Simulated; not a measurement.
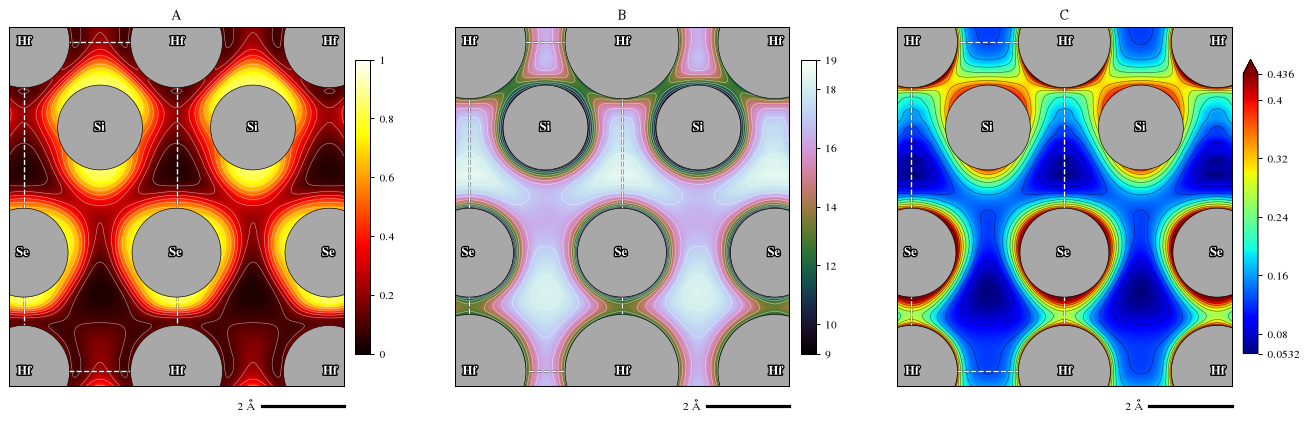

HfSiSe: 3 fields on the (010) plane of the conventional cell, with unlabelled colour scales. Grey discs cover the atomic cores.

Space group P4/nmm; changed on purpose from its base cell (biaxial strain in the a-b plane, c and atoms relaxed: +4.0 %); computed pressure about −6 GPa in this cell.

These are results of DFT PBEsol, scalar-relativistic, plane waves, PAW, not measurements.

Match the panels to the quantities (electron localisation function, electrostatic potential energy of an electron and valence pseudo-density).

Panel A: electron localisation function. Panel B: electrostatic potential energy of an electron (low next to the atoms, rising into the space between them). Panel C: valence pseudo-density. From the grid: Hf–Si (2.79 Å): ρ is about 0.31 e/Å³ halfway; the ELF peaks at about 0.85 in the valence shell of Si, 1.0 Å from its nucleus, and is about 0.45 at the midpoint. Hf–Se (2.88 Å): ρ at the midpoint is about 0.28 e/Å³; the ELF is about 0.45 at the midpoint.

Cost: the PBEsol cell relaxation behind this (6 atoms in its input) took 2.9 min on one thread of Arm Neoverse V2, with a peak memory of 0.59 GiB. The host was shared, so the time is rough. The program was a development build.
